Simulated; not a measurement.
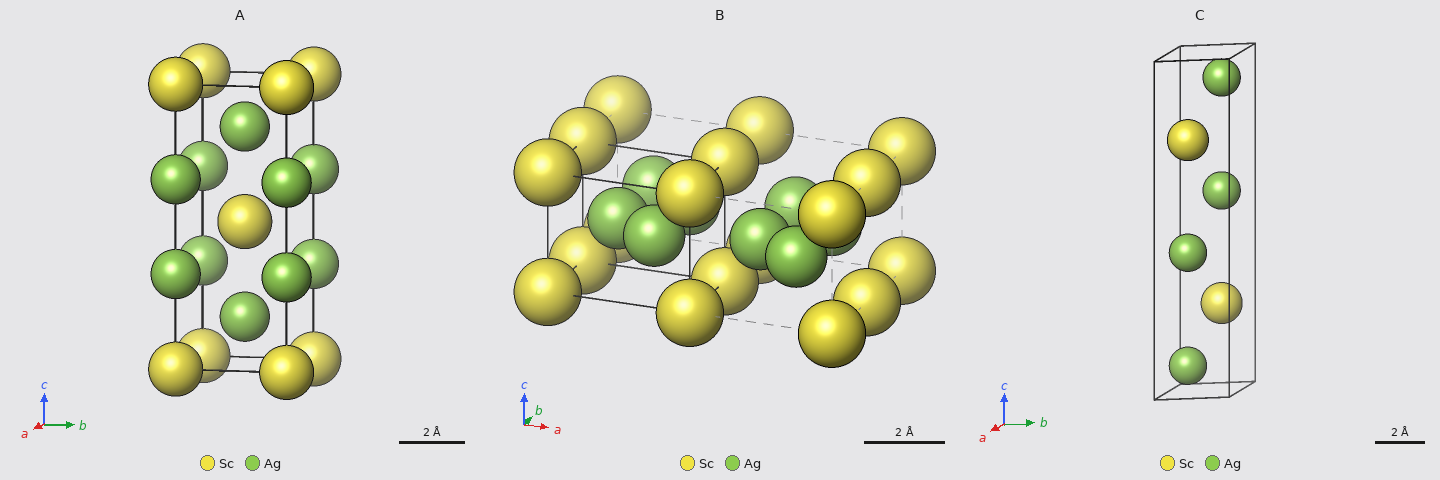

Three structures of ScAg2, each relaxed to rest (conventional cells in solid outline, small ones repeated, each panel with its own scale). Method: DFT PBE, scalar-relativistic, plane waves, PAW, without spin polarisation.

What are the structures shown?

A: 6 atoms a cell on a body-centred tetragonal lattice, I4/mmm; B: AlB₂ type, P6/mmm; C: 6 atoms a cell on a primitive hexagonal lattice, P6_3/mmc.

Which of these is lowest in energy, and how far above it do the others lie?

A, then B (+136 meV/atom) and C (+301 meV/atom), energies at zero smearing.

Collect the results in a table.

| panel | structure | E − E(lowest) (meV/atom) | volume (Å³/atom) | gap (eV) |
| --- | --- | --- | --- | --- |
| A | I4/mmm | 0 | 19.0 | metal |
| B | P6/mmm | 136 | 19.6 | metal |
| C | P6_3/mmc | 301 | 19.9 | metal |

Some of these may be structure types tried for this composition rather than known phases, and the most stable form need not be among them. Gaps are taken on the k-mesh or band path of each run.

Time and hardware: 3 timed runs behind this (PBE cell relaxation; inputs of 3 to 6 atoms) took 39 to 68 s of wall time each, on 1 to 2 threads of various AMD EPYC, Arm Neoverse and Intel Xeon processors. The hosts were shared, so the times are rough. The program was a development build.
